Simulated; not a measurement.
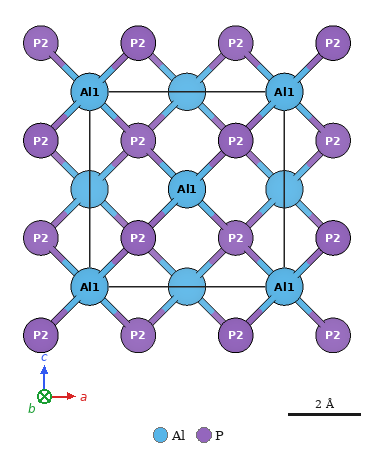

Starting structure of crystalline AlP (set up in F-43m). The picture is a ball-and-stick view of the conventional cell (4 times the calculation's cell), seen along the b axis. Lengths and directions refer to the drawn axes.

Computed with DFT PBE, scalar-relativistic, plane waves, PAW.

The input:
```yaml
crystal:
  lattice:
    - [0.0, 2.7255, 2.7255]
    - [2.7255, 0.0, 2.7255]
    - [2.7255, 2.7255, 0.0]
  atoms:
    - { symbol: Al, position: [0.0, 0.0, 0.0] }
    - { symbol: P, position: [0.25, 0.25, 0.25] }
basis:
  ecutwfc: 420
kpoints:
  mp_grid: { grid: [8, 8, 8] }
hamiltonian:
  xc: pbe
scf:
  occupations: { method: gaussian, width: 0.02 }
output:
  forces: true
  stress: true
  eigenvalues: true
  write_density: true
  write_potential: true
  elf: true
  volumetric_format: npy
relax:
  adjacent_minimum: "off"
  f_tol: 0.005
  max_steps: 80
  cell: { stress_tol: 0.05 }
```

Launched with:
```bash
dft run input.yaml --threads 2 --pin off --max-ram 5120MiB --backend cpu --events-out ev --progress --plain --runs-dir out
```

**Predict the outcome.**

The atoms keep their places relative to the cell (all moves are under 0.005 Å). Cell: a = b = c 5.451 → 5.507 Å (+1.0 %). Volume +3.1 %. Near-neighbour distances that change, for instance: Al1–P2 2.360 → 2.385 Å. The space group stays F-43m (No. 216). After 2 accepted moves (3 points after the start) the energy has fallen by 5.3 meV per atom. All forces vanish by symmetry, so only the cell relaxes. Pressure: 2.74 GPa at the start and 0.04 GPa at the end. At 1 point the geometry stayed and the basis and grid were re-selected for the new cell (energy shift of 0.1 meV per atom at most each time).

Step by step:

| step | E − E(0), meV/atom | pressure, GPa | volume, Å³/atom | note |
| --- | --- | --- | --- | --- |
| 0 | 0.00 | 2.74 | 20.246 |  |
| 1 | -4.85 | 0.69 | 20.713 |  |
| 2 | -5.18 | 0.03 | 20.874 |  |
| 3 | -5.33 | 0.04 | 20.874 | same geometry, new basis |

After the run, drawn alike:

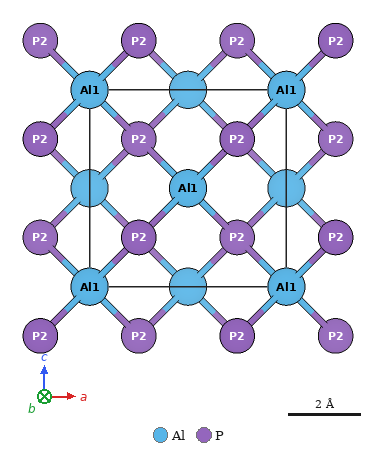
